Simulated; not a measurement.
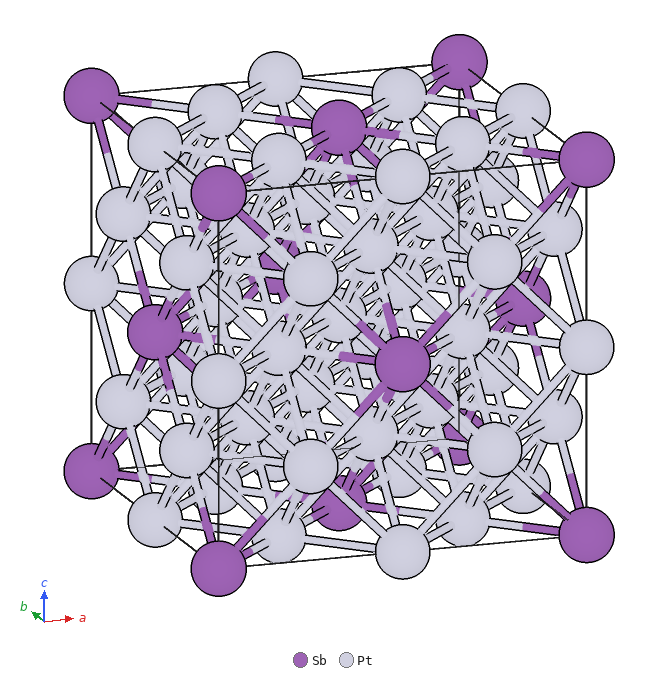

View slightly off an axis, drawn as a ball-and-stick model. The lines enclose the conventional unit cell; boundary atoms appear with their images.

It has the composition SbPt₇. Space group Fm-3m (No. 225), lattice face-centred cubic. The cell holds 32 atoms (4 Sb, 28 Pt), Z = 4. The coordination shell of Sb holds twelve Pt in a cuboctahedral arrangement. Pt takes two kinds of site: 4b with twelve Pt in a cuboctahedral arrangement; 24d with ten Pt and two Sb in a cuboctahedral arrangement. The bonds build a three-dimensional framework.

Source of the structure: a structure listed in the Materials Project. Earlier steps of the study may have refined or changed the cell and positions. It was run through an electronic-structure code as a DFT input.

At this level of theory the cell isn't at rest (compressed, at 5 GPa), so its distances can differ from those at equilibrium, the more so the softer the solid.

The PBE single point behind this (8 atoms in its input) took 14 s (wall time) on 2 threads of Intel Xeon Platinum 8259CL (Skylake/Cascade Lake). The host was shared, and the program was a development build.
